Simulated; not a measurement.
# FeAu: what the fields show

```cif
data_structure
_symmetry_space_group_name_H-M 'P 1'
_symmetry_Int_Tables_number 1
_cell_length_a 2.8244
_cell_length_b 2.8244
_cell_length_c 13.6127
_cell_angle_alpha 90.000
_cell_angle_beta 90.000
_cell_angle_gamma 120.000
_cell_volume 94.04
loop_
_atom_site_label
_atom_site_type_symbol
_atom_site_fract_x
_atom_site_fract_y
_atom_site_fract_z
_atom_site_occupancy
Au1 Au 0.00000 0.00000 0.00000 1
Au2 Au 0.66667 0.33333 0.33333 1
Au3 Au 0.33333 0.66667 0.66667 1
Fe1 Fe 0.33333 0.66667 0.16667 1
Fe2 Fe 0.00000 0.00000 0.50000 1
Fe3 Fe 0.66667 0.33333 0.83333 1
```

Space group R-3m; a cell that goes back to a database of computed crystals (as listed there, or changed since), not necessarily the ambient phase; spin-polarised.

Theory: Kohn-Sham DFT of a periodic cell, revPBE, built-in PAW.

The density is the valence pseudo-density of a PAW calculation; it isn't the true density close to the nuclei.

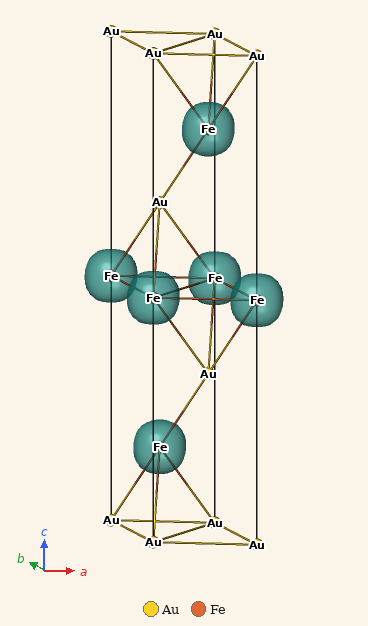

Figure 1. Isosurface of the spin density at +0.4 e/Å³ (teal), seen slightly off an axis. Sticks mark near contacts.

Where is the spin, and how is it ordered?

The largest spin moments sit on Fe: +3.0 μB (×3) in one cell of 6 atoms, with smaller moments on other sites: Au (up to +0.06 μB): parallel main moments, as the calculation's own cell holds one site of this kind. The cell of the calculation (2 atoms) carries 3.0 μB of net spin moment.

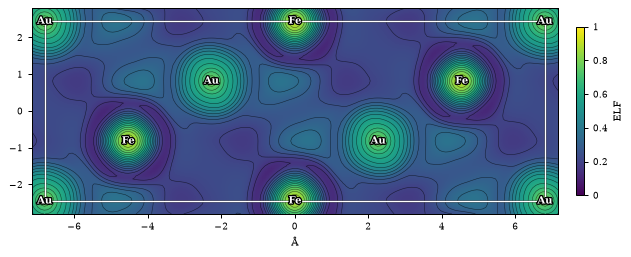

Figure 2. ELF on the (110) plane of the conventional cell.

What do the fields say about this system?

Atoms in the plane: Au and Fe. Fe–Au (2.79 Å): the ELF is about 0.30 at the midpoint (no shared electron pair shows on this line). The features right at Au and Fe lie inside the PAW spheres, where the map follows smoothed inner orbitals and isn't to be read closely.

Does the calculation make it a metal, or give it a gap?

It is gapless in this calculation (a metal or semimetal).

Time and hardware: the revPBE cell relaxation behind this (2 atoms in its input) took 44 s of wall time on 2 threads of Arm Neoverse V2, with a peak memory of 0.46 GiB. Launch command: `dft run input.yaml --threads 2 --pin off --max-ram 5632MiB --backend cpu --events-out ev --progress --plain --runs-dir out`. The host was shared, so the time is rough. The program was a development build.
